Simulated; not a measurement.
## Band-structure calculation, with input and output: LuHg

System: LuHg (2 atoms in the cell).
Method: DFT with r2SCAN, PAW plane waves, no spin polarisation.

The structure derives from an entry of the Crystallography Open Database.

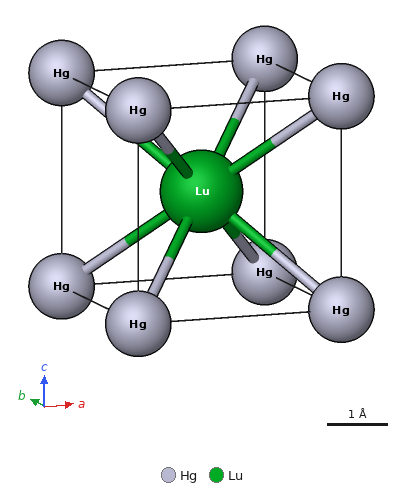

The input geometry (ball-and-stick view of the cell of the calculation, seen slightly off an axis). Near neighbours in the crystal (not all of them lie inside the picture): Hg has 8 Lu at 3.17 Å; Lu has 8 Hg at 3.17 Å.

## Key numbers

| quantity | value |
| --- | --- |
| outcome | converged |
| space group (tolerance 0.01 Å) | Pm-3m (221) |
| electrons treated | 45 |
| free energy | −28572.5585 eV |
| Fermi energy | 15.974 eV |
| pressure | −2.58 GPa |
| electronic character | metal |
| largest force (length of the vector) | under 0.001 eV/Å |
| hardware | 1 thread of Intel Xeon @ 2.50GHz (Skylake/Cascade Lake), 176 GiB of memory available, shared host |
| wall time | 26 s |
| peak memory | 0.52 GiB |

## Notes

Notes on the run: forces and stress from tetrahedron occupations may miss the slope of the energy. Spin–orbit coupling is left out, which matters for Hg.

## The input
```yaml
crystal:
  lattice:
    - [3.658397, 0.0, 0.0]
    - [0.0, 3.658397, 0.0]
    - [0.0, 0.0, 3.658397]
  atoms:
    - { symbol: Hg, position: [0.0, 0.0, 0.0] }
    - { symbol: Lu, position: [0.5, 0.5, 0.5] }
  symmetry: { tolerance: 0.0003 }
kpoints:
  mp_grid: { grid: [8, 8, 8], shift: [0, 0, 0] }
  band_path:
    path:
      - [0.0, 0.0, 0.0]
      - [0.0, 0.5, 0.0]
      - [0.5, 0.5, 0.0]
      - [0.0, 0.0, 0.0]
      - [0.5, 0.5, 0.5]
      - [0.0, 0.5, 0.0]
      - [0.5, 0.5, 0.5]
      - [0.5, 0.5, 0.0]
    npoints: 20
magnetization:
  spin_polarized: false
scf:
  occupations: { method: tetrahedron }
  lower_state_search: "off"
  max_iter: 200
hamiltonian:
  pseudopotentials: { kind: paw }
  xc: r2scan
basis:
  ecutwfc: 500
  fft_grid_basis: typed
output:
  forces: true
  stress: true
  eigenvalues: true
  bader: true
  populations: true
  elf: true
  write_potential: true
  volumetric_format: npy
  dos:
    e_range: [-12, 8]
    de: 0.05
    projected: { site_lists: { Hg: [Hg], Lu: [Lu] } }
  write_density: true
checkpoint:
  read: saved_state
```

Command:
```bash
dft run input.yaml --threads 1 --pin off --max-ram 2560MiB --backend cpu --events-out ev --progress --plain --runs-dir out
```

## What the program printed
```
Warning: output.forces, output.stress, relax.cell or npt_langevin: where a Kohn–Sham band that disperses or a degenerate level is filled in part under the method tetrahedron, the forces or the stress that this run publishes need not agree with its energy (scf.occupations.method in the input reference, under Limitations); prefer a smearing scheme for the forces or the stress
Lu: projections on atomic orbitals take those of the free atom [Kr 4d10] 4f14 5s2 5p6 5d1 6s2, of charge +0.00 (hamiltonian.pseudopotentials.projection_atoms); the dataset's partial waves leave at most 5.1e-5 of an orbital's norm unspanned inside its sphere
Engine: dft, x86_64-unknown-linux-gnu
Pseudopotentials: kind: paw
Pseudopotential: Hg, paw, valence charge 20, recommended cutoff 500 eV (meta_gga), Hg.paw
Pseudopotential: Lu, paw, valence charge 25, recommended cutoff 500 eV (meta_gga), Lu.paw
Functional definition: r2SCAN
  parameter k0 = 0.174
  parameter k1 = 0.065
  parameter a1 = 4.9479
  exchange = r2scan_x(k0 = k0, k1 = k1, a1 = a1)
  correlation = r2scan_c
Crystal: 2 atoms, lattice volume = 48.964 Å³
Basis set: ecut = 500 eV, 1237 PW (Γ), exchange–correlation on 108×108×108 points (64 copies of the dense FFT grid, shifted against one another)
Bands: 27, of which v1, the nominal top of the filled ones, is band 23 counted from 1 (22 counted from 0)
Symmetry: 48 space group operations
Space group: Pm-3m (ITA 221), of the structure as read, at distance tolerance 1.1e-3 Å
k-points: 35 of 512
Non-local potential: Hg, projectors of the file, l = 0: 3, l = 1: 2, l = 2: 2, l = 3: 1
Non-local potential: Lu, projectors of the file, l = 0: 3, l = 1: 2, l = 2: 2, l = 3: 3
PAW form: soft (Blöchl's): semilocal exchange-correlation on the pseudo side does not see the compensation charge
PAW frozen core: Hg, regenerated for the run's functional (the file was generated under x = pbe(κ = 0.804, μ = 0.2195149727645171), c = pbe(β = 0.06672455060314922))
PAW frozen core: Lu, regenerated for the run's functional (the file was generated under x = pbe(κ = 0.804, μ = 0.2195149727645171), c = pbe(β = 0.06672455060314922))
PAW one-centre angular grid: Hg, 590 points (default); XC on 160 Gauss nodes
PAW one-centre angular grid: Lu, 974 points (default); XC on 160 Gauss nodes
Initial density: read from a saved state, or passed on in memory by an earlier SCF of this step, an earlier step, the calling program or the single point that the run made first
Initial wavefunctions: pseudopotential atomic-orbital guess
Functional: x = r2scan, c = r2scan; τ floored in thin density (d = 2e-4 eV/Å³)
iter 1 solved again at ethr=7.30e-6 eV; its pass at ethr=3.10e-3 eV (dr2=3.29e-3 eV) is discarded
SCF iter   1: F=—  HF=-28572.558013 eV  |F-HF|=—  |Δ(HF+E_count)|=         —  Δρ=2.18e-3  dr2=3.41e-3  dr2_τ=2.06e-4  ethr=7.30e-6  ⟨swp⟩=2.4  Hψ=6837  notcnv=0
preconditioner: auto → Kerker (q_TF=auto, 2.690 Å⁻¹)  [metal: no gap  n_scr=18 (ndim 8)  ℏωp=31.4 eV  f_vac=0.000]
SCF iter   2: F=—  HF=-28572.558336 eV  |F-HF|=—  |Δ(HF+E_count)|=   3.23e-4  Δρ=1.46e-3  dr2=1.65e-3  dr2_τ=3.43e-5  ethr=7.30e-6  ⟨swp⟩=2.5  Hψ=1189  notcnv=0
SCF iter   3: F=—  HF=-28572.558517 eV  |F-HF|=—  |Δ(HF+E_count)|=   1.81e-4  Δρ=6.31e-4  dr2=1.58e-4  dr2_τ=9.80e-6  ethr=3.67e-6  ⟨swp⟩=3.7  Hψ=1771  notcnv=0
SCF iter   4: F=—  HF=-28572.558601 eV  |F-HF|=—  |Δ(HF+E_count)|=   8.38e-5  Δρ=5.36e-4  dr2=1.61e-4  dr2_τ=2.53e-5  ethr=3.51e-7  ⟨swp⟩=3.8  Hψ=2119  notcnv=0
SCF iter   5: F=—  HF=-28572.558530 eV  |F-HF|=—  |Δ(HF+E_count)|=   7.12e-5  Δρ=2.77e-4  dr2=3.53e-5  dr2_τ=4.58e-6  ethr=3.51e-7  ⟨swp⟩=3.6  Hψ=1908  notcnv=0
SCF iter   6: F=—  HF=-28572.558507 eV  |F-HF|=—  |Δ(HF+E_count)|=   2.23e-5  Δρ=6.66e-5  dr2=1.16e-6  dr2_τ=1.33e-7  ethr=7.84e-8  ⟨swp⟩=3.1  Hψ=2012  notcnv=0
SCF iter   7: F=-28572.558505 eV  HF=-28572.558505 eV  |F-HF|=1.12e-7  |Δ(HF+E_count)|=   2.37e-6  Δρ=1.41e-5  dr2=6.32e-8  dr2_τ=5.45e-9  ethr=2.22e-10  ⟨swp⟩=8.9  Hψ=9391  notcnv=0
SCF 1 converged in 7 iterations: F = -28572.558505 eV  dr2 = 6.32e-8
  greatest PAW one-centre occupation: 1.002 electrons in one spin orbital (limit 2), on the Hg atom at site 0 (counted from 0), in its partial waves of l = 0
```

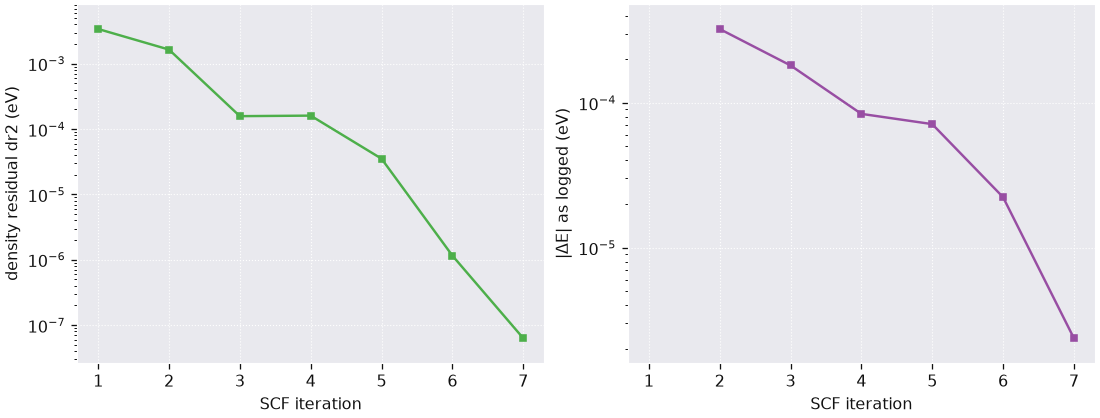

Convergence of the self-consistent field: density residual dr2 and size of the energy change against the SCF iteration. The residual falls almost steadily, with no more than small rises.

```
NSCF: frozen V_eff on 141 k-points
SCF converged after 7 iterations
Stability not checked: this state was not tested for a lower state beside it, because cold or Methfessel-Paxton smearing, or corrected tetrahedra, fill the levels in a way that the test cannot read (fill_not_monotonic; see scf.lower_state_search)
Free energy (F): -28572.558505 eV
Harris-Foulkes:  -28572.558505 eV  (|F-HF|=1.12e-7)
Internal energy: -28572.557874 eV  (E = F + TS)
E sigma→0 (E₀):  -28572.558505 eV
Entropy (-TS):   -0.000631 eV (-0.316 meV/atom)
Fermi energy:    15.974190 eV
--- Per-component energies (eV) ---
  E_band       = -378.086445
  E_kinetic    = 1020.477128
  E_local      = -8914.501004  (includes V_loc(G=0)·N_el)
  E_nonlocal   = 640.300049
  E_hartree    = 3757.999979
  E_xc         = -423.439402
  E_vxc        = -583.661051  (∫ρ·V_xc dr)
  E_paw        = -17352.218342  (= ΣΔE_a)
  E_vpaw       = -93.192369  (= ΣTr[D̂ρ^β])
  E_aug_tail   = 0.000411  (compensation charges beyond the density's cutoff)
  E_vtau       = 36.495066  (kinetic-family band-sum trace: ∫τ·v_τ [+ j·A + Jᵃ·Aᵃ] dr)
  E_ewald      = -7301.705287
  E_core_change = 0.528595  (= ΣΔE_core)
  E_smearing   = -0.000631  (= −TS)
  E_closure    = -0.000000  (closes the sum)
  Σ components = -28572.558505   (vs F -28572.558505, Δ=0.00e0)
--- Forces (eV/Å), atoms counted from 1 ---
  atom   1  Hg     0.00000000    -0.00000000    -0.00000000
  atom   2  Lu     0.00000000    -0.00000000     0.00000000
  max |Σ_I F_I| component: 1.86e-28 eV/Å
--- Stress (GPa, compression-positive) ---
       -2.580336       0.000000       0.000000
       -0.000000      -2.580336       0.000000
        0.000000       0.000000      -2.580336
  P = ⅓ Tr σ = -2.5803 GPa (-25.803 kbar)
--- Band table (eV; the first three rows and the last of 35) ---
  k-point 0: bands = ["-102.0184", "-49.7929", "-49.7929", "-49.7929", "-42.7638", "-12.7069", "-12.7069", "-12.7069", "6.9754", "7.7089", "7.7089", "8.3605", "8.3605", "8.3605", "10.1240", "10.1240", "10.1240", "10.1304", "10.1304", "10.1304", "10.1477", "16.6335", "16.6335", "20.4742", "20.4742", "20.4742", "20.5296"]
  k-point 1: bands = ["-102.0184", "-49.7934", "-49.7929", "-49.7929", "-42.7631", "-12.7300", "-12.7052", "-12.7052", "7.2072", "7.7291", "7.7957", "8.3336", "8.3336", "8.3648", "10.1255", "10.1274", "10.1274", "10.1277", "10.1364", "10.1364", "10.1539", "16.3585", "16.5974", "19.2102", "19.2102", "19.5866", "20.4872"]
  k-point 2: bands = ["-102.0183", "-49.7947", "-49.7928", "-49.7928", "-42.7615", "-12.7852", "-12.7013", "-12.7013", "7.7071", "7.7787", "8.1963", "8.2703", "8.2703", "8.3752", "10.1159", "10.1353", "10.1353", "10.1370", "10.1506", "10.1506", "10.1692", "14.9666", "16.5074", "18.2125", "18.2125", "19.5121", "20.3852"]
  k-point 34: bands = ["-102.0182", "-49.7958", "-49.7958", "-49.7958", "-42.7505", "-12.8242", "-12.8242", "-12.8242", "7.9226", "7.9226", "7.9226", "8.8054", "8.8054", "10.0663", "10.1242", "10.1242", "10.1242", "10.1489", "10.1489", "10.1489", "13.9378", "13.9378", "13.9378", "14.2267", "21.2664", "21.2664", "21.2664"]
--- Löwdin populations: 2 sites ---
  site symbol       q [e]
     0     Hg     19.0372
     1     Lu     25.3744
  spilling = 0.013075 (of n_electrons = 45.000000)
--- Bader charges: 2 sites ---
  site symbol  charge [e]  shift [e]
     0     Hg     -1.6004     0.0000
     1     Lu      1.6004     0.0000
  estimated error of the sums over rays = 2.2e-4 e
```

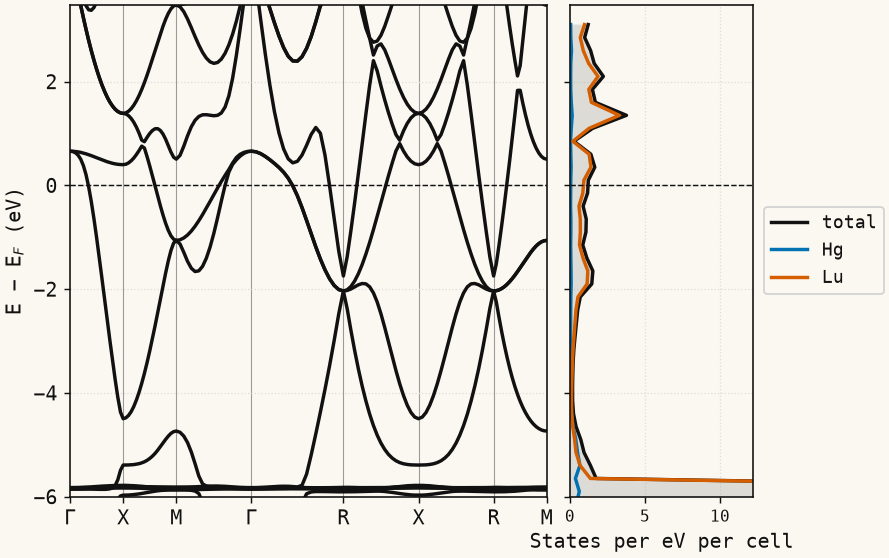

Band structure along Γ–X–M–Γ–R–X–R–M and density of states (projected on Löwdin-orthogonalised atomic shells), with energies from the Fermi level. Bands cross the Fermi level: a metal at this level of theory.

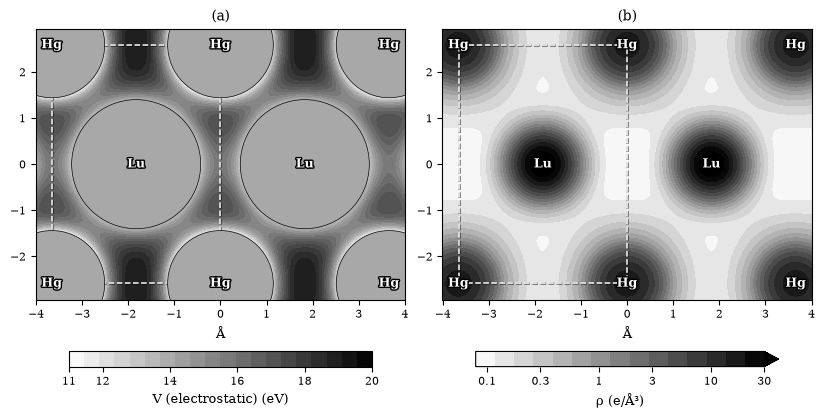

(a) electrostatic potential energy of an electron; (b) valence electron density on the (101) plane of the conventional cell. Grey discs, where drawn, cover atomic cores. Atoms in the plane: Hg and Lu. Lu–Hg (3.17 Å): ρ at the midpoint is about 0.17 e/Å³. Away from the nuclei the density in this plane falls to 0.08 e/Å³ at its lowest. Outside the cores the potential energy rises away from the atoms and is highest about 1.8 Å from the nearest atoms; outside the discs it spans about 8 eV, and its zero is arbitrary. The fields are those of the smooth PAW valence density.

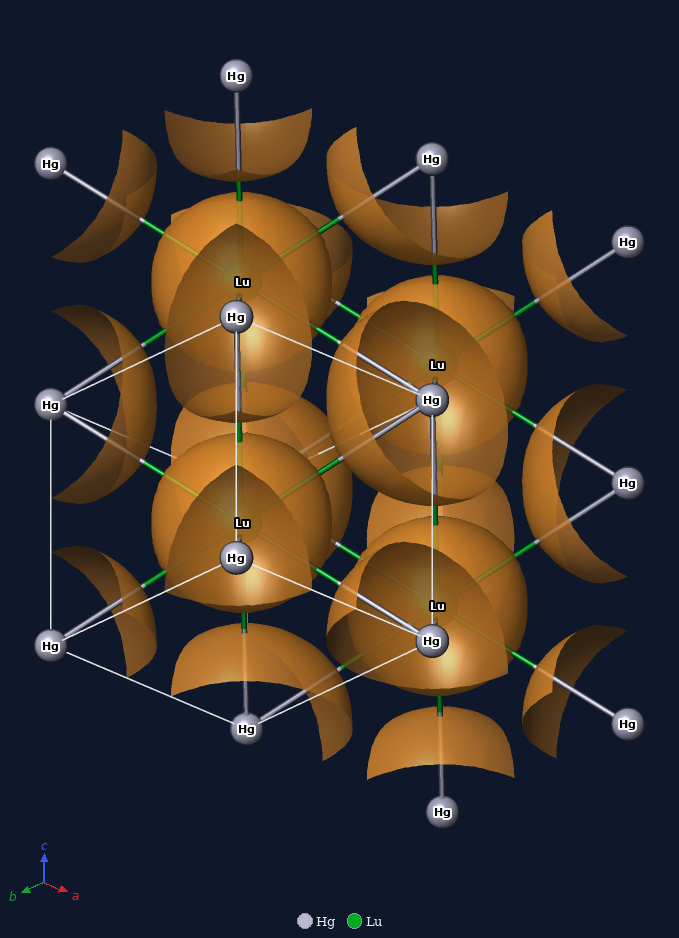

Isosurface of the valence electron density at 0.2 e/Å³ (orange), seen at an oblique angle. Sticks mark near contacts. The outline is the cell set on symmetry axes. At this value the density breaks into separate islands; it holds about 90 % of the electrons treated as valence (semicore included). It is pinched off along the Lu–Hg (3.17 Å) contacts. On the grid the lowest density along these lines, outside the cores, is 0.16 e/Å³ (Lu–Hg, 3.17 Å).
